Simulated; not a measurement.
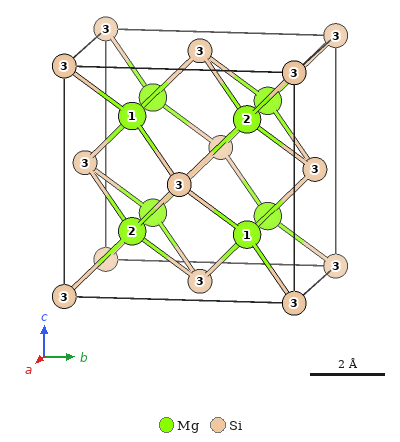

*The structure (ball-and-stick view of the cell 4 times as large as that of the calculation, set on its symmetry axes, seen slightly off an axis; atoms are numbered from 1 in the order of the input).*

Near neighbours in the crystal (not all of them lie inside the picture): Mg has 4 Si at 2.75 Å; Si has 8 Mg at 2.75 Å.

**Band-structure calculation, with input and output: Mg2Si**

The run: band-structure calculation of Mg2Si (3 atoms in the cell). Method and program: DFT, PBEsol, all-electron LAPW, scalar-relativistic, no spin polarisation.

The structure derives from an entry of the Crystallography Open Database. Its volume is 0.98 times that of the source entry. It belongs to a series of runs on one base structure; here: volume scaled by 0.98. Figures and captions count atoms from 1; the log counts them from 0 in places.

**Output**
```
LAPW: plane waves up to 6.593 Å⁻¹, error target 5.0e-4 eV per atom; small_component_spin mean_spin; Mg in spheres of 1.417 Å, 10 of its electrons in bands, Dirac shells []; Si in spheres of 1.332 Å, 12 of its electrons in bands, Dirac shells [] (how accurate: hamiltonian.pseudopotentials.lapw.basis_error, Limitations)
Engine: dft, aarch64-unknown-linux-gnu
Pseudopotentials: kind: all_electron
Pseudopotential: Mg, LAPW, valence charge 10, lapw/all_electron/scalar/gaussian/Mg, Koelling and Harmon's equation, gaussian nucleus
Pseudopotential: Si, LAPW, valence charge 12, lapw/all_electron/scalar/gaussian/Si, Koelling and Harmon's equation, gaussian nucleus
Functional definition: PBEsol
  exchange = pbesol_x
  correlation = pbesol_c
Crystal: 3 atoms, lattice volume = 63.925 Å³
Basis set: ecut = 165.62284739281807 eV, 331 PW (Γ), exchange–correlation at level 2
Bands: 20, of which v1, the nominal top of the filled ones, is band 16 counted from 1 (15 counted from 0)
Symmetry: 48 space group operations
Space group: Fm-3m (ITA 225), of the structure as read, at distance tolerance 4.0e-5 Å
k-points: 35 of 729
Non-local potential: Mg, projectors of the file, none
Non-local potential: Si, projectors of the file, none
Initial density: superposition of atomic densities (chi_scale 0.1, normalization cell, long waves kept (reshape's long-wave potential 0.00 eV rms))
Initial wavefunctions: plane waves of lowest kinetic energy (no species holds an atomic orbital)
Functional: x = pbesol(κ = 0.804, μ = 0.12345679012345678), c = pbesol(β = 0.046)
iter 1 solved again at ethr=5.06e-3 eV; its pass at ethr=1.00e-1 eV (dr2=1.62e0 eV) is discarded
SCF iter   1: F=—  HF=-18758.262319 eV  |F-HF|=—  |Δ(HF+E_count)|=         —  Δρ=3.19e-2  dr2=1.62e0  ethr=5.06e-3  ⟨swp⟩=2.0  Hψ=4911  notcnv=0
preconditioner: auto → none  [insulator: Δε(μ)=0.931 eV  Ē_g=7.334 eV  σ=0.050 eV  W_gap=1.00  n_scr=14 (ndim 8)  ℏωp=13.1 eV  f_vac=0.000  D(μ)=0.00/eV (n_scr^D=0)  ε∞_Penn≈4.2]
iter 2 solved again at ethr=6.09e-5 eV; its pass at ethr=5.06e-3 eV (dr2=1.95e-2 eV) is discarded
SCF iter   2: F=—  HF=-18757.740413 eV  |F-HF|=—  |Δ(HF+E_count)|=   5.22e-1  Δρ=6.86e-3  dr2=1.96e-2  ethr=6.09e-5  ⟨swp⟩=2.5  Hψ=3597  notcnv=0
SCF iter   3: F=—  HF=-18757.726620 eV  |F-HF|=—  |Δ(HF+E_count)|=         —  Δρ=3.54e-3  dr2=8.44e-3  ethr=6.09e-5  ⟨swp⟩=2.0  Hψ=1919  notcnv=0
the basis was enlarged: its passes take 144.9 KiB over the memory plan, 1 of 1 planned eigensolver slots
SCF iter   4: F=—  HF=-18757.725807 eV  |F-HF|=—  |Δ(HF+E_count)|=   8.12e-4  Δρ=1.42e-3  dr2=1.38e-3  ethr=2.64e-5  ⟨swp⟩=2.0  Hψ=1859  notcnv=0
SCF iter   5: F=—  HF=-18757.725340 eV  |F-HF|=—  |Δ(HF+E_count)|=   4.68e-4  Δρ=2.97e-4  dr2=6.13e-5  ethr=4.33e-6  ⟨swp⟩=2.0  Hψ=1859  notcnv=0
SCF iter   6: F=—  HF=-18757.725325 eV  |F-HF|=—  |Δ(HF+E_count)|=   1.53e-5  Δρ=3.26e-5  dr2=6.78e-7  ethr=1.91e-7  ⟨swp⟩=2.0  Hψ=1859  notcnv=0
SCF iter   7: F=-18757.725324 eV  HF=-18757.725324 eV  |F-HF|=8.11e-10  |Δ(HF+E_count)|=   5.90e-8  Δρ=2.50e-6  dr2=2.68e-9  ethr=2.12e-9  ⟨swp⟩=2.0  Hψ=1860  notcnv=0
SCF 1 converged in 7 iterations: F = -18757.725324 eV  dr2 = 2.68e-9
NSCF: frozen V_eff on 36 k-points
SCF converged after 7 iterations
Free energy (F): -18757.725324 eV
Harris-Foulkes:  -18757.725324 eV  (|F-HF|=8.11e-10)
Internal energy: -18757.724431 eV  (E = F + TS)
E sigma→0 (E₀):  -18757.724878 eV
Entropy (-TS):   -0.000893 eV (-0.298 meV/atom)
Fermi energy:    6.149424 eV
--- Per-component energies (eV) ---
  E_band       = -1448.940594
  E_kinetic    = 18788.987012
  E_xc         = -1424.633458
  E_electrostatic = -36122.077985  (all electrons and nuclei)
  E_smearing   = -0.000893  (= −TS)
  E_closure    = 0.000000  (closes the sum)
  E_atoms      = -18748.073254  (free atoms, spherical and without spin; not in F)
  Σ components = -18757.725324   (vs F -18757.725324, Δ=0.00e0)
  Basis errors (estimates in eV, not in F): energy 1.9e-4 per atom: plane waves 1.8e-4 (9.8e-5 summed), levels above the bands 1.2e-35, relativity 3.0e-9, radial functions 1.4e-5, core shells 3.7e-14; eigenvalues (radial functions only) 1.1e-6; not estimated: angular momenta, meshes, grids; target (lapw.basis_error) 5.0e-4; muffin-tin radii Mg 1.417 Å, Si 1.332 Å
--- Forces (eV/Å), atoms counted from 1 ---
  atom   1  Mg     0.00000000    -0.00000000    -0.00000000
  atom   2  Mg     0.00000000    -0.00000000     0.00000000
  atom   3  Si    -0.00000000     0.00000000     0.00000000
  max |Σ_I F_I| component: 2.43e-17 eV/Å
--- Stress (GPa, compression-positive) ---
       -0.593639       0.000000       0.000000
        0.000000      -0.593639       0.000000
        0.000000       0.000000      -0.593639
  P = ⅓ Tr σ = -0.5936 GPa (-5.936 kbar)
--- Band table (eV; the first three rows and the last of 35) ---
  k-point 0: bands = ["-126.7733", "-83.0431", "-83.0431", "-83.0431", "-69.5262", "-69.5229", "-36.4800", "-36.4800", "-36.4800", "-36.4652", "-36.4652", "-36.4652", "-3.0759", "6.0483", "6.0483", "6.0483", "7.8661", "8.5985", "8.5985", "8.5985"]
  k-point 1: bands = ["-126.7733", "-83.0431", "-83.0431", "-83.0431", "-69.5261", "-69.5230", "-36.4796", "-36.4796", "-36.4796", "-36.4657", "-36.4656", "-36.4656", "-2.9640", "5.0698", "5.9216", "5.9216", "8.0842", "8.8254", "8.8254", "9.1520"]
  k-point 2: bands = ["-126.7733", "-83.0431", "-83.0431", "-83.0431", "-69.5258", "-69.5233", "-36.4784", "-36.4783", "-36.4783", "-36.4671", "-36.4669", "-36.4669", "-2.6413", "3.5984", "5.6756", "5.6756", "7.7705", "9.0708", "9.0708", "10.5267"]
  k-point 34: bands = ["-126.7733", "-83.0431", "-83.0431", "-83.0431", "-69.5247", "-69.5244", "-36.4827", "-36.4825", "-36.4743", "-36.4712", "-36.4633", "-36.4631", "-1.0901", "2.2325", "2.6687", "3.5682", "8.4924", "9.1394", "9.5290", "10.8273"]
```

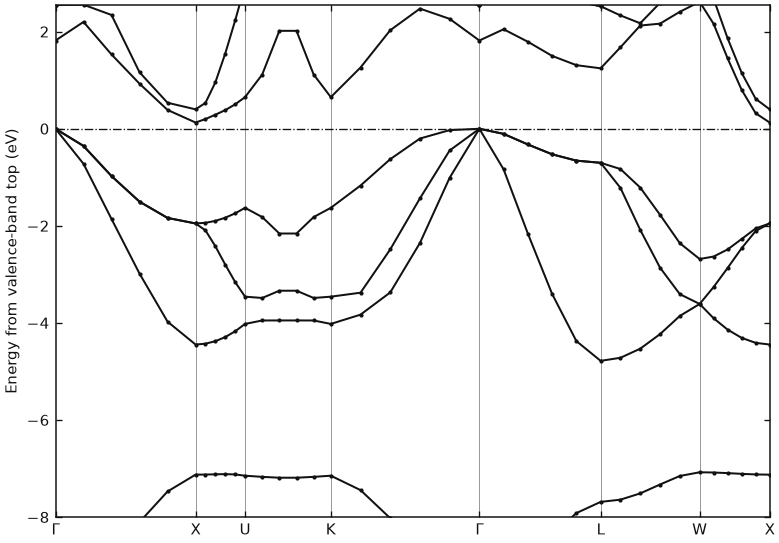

*Band structure along Γ–X–U–K–Γ–L–W–X, with energies from the valence-band top.*

There is a gap of 0.13 eV on this path, indirect, from Γ to X.

This output came from the following input.

**Input file**
```yaml
crystal:
  lattice:
    - [0.0, 3.1735564009, 3.1735564009]
    - [3.1735564009, 0.0, 3.1735564009]
    - [3.1735564009, 3.1735564009, 0.0]
  atoms:
    - { symbol: Mg, position: [0.25, 0.25, 0.25] }
    - { symbol: Mg, position: [0.75, 0.75, 0.75] }
    - { symbol: Si, position: [0.0, 0.0, 0.0] }
kpoints:
  mp_grid: { grid: [9, 9, 9] }
  band_path:
    path:
      - [0.0, 0.0, 0.0]
      - [0.5, 0.0, 0.5]
      - [0.625, 0.25, 0.625]
      - [0.375, 0.375, 0.75]
      - [0.0, 0.0, 0.0]
      - [0.5, 0.5, 0.5]
      - [0.5, 0.25, 0.75]
      - [0.5, 0.0, 0.5]
    npoints: 5
scf:
  occupations: { method: fermi_dirac, width: 0.05 }
hamiltonian:
  xc: pbesol
  pseudopotentials: { kind: all_electron, lapw: { basis_error: 0.0005 } }
output:
  forces: true
  stress: true
  eigenvalues: true
```

Launch command:
```bash
dft run input.yaml --threads 1 --pin off --max-ram 6144MiB --backend cpu --events-out ev --progress --plain --runs-dir out
```

**Summary**

| quantity | value |
| --- | --- |
| outcome | converged |
| space group (tolerance 0.01 Å) | Fm-3m (225) |
| electrons in bands | 32 |
| free energy | −18757.7253 eV |
| Fermi energy | 6.149 eV |
| pressure | −0.59 GPa |
| electronic character | gap of 0.13 eV |
| largest force (length of the vector) | under 0.001 eV/Å |
| hardware | 1 thread of Arm Neoverse V2, 24 GiB of memory available, shared host |
| wall time | 7.3 s |
| peak memory | 0.27 GiB |
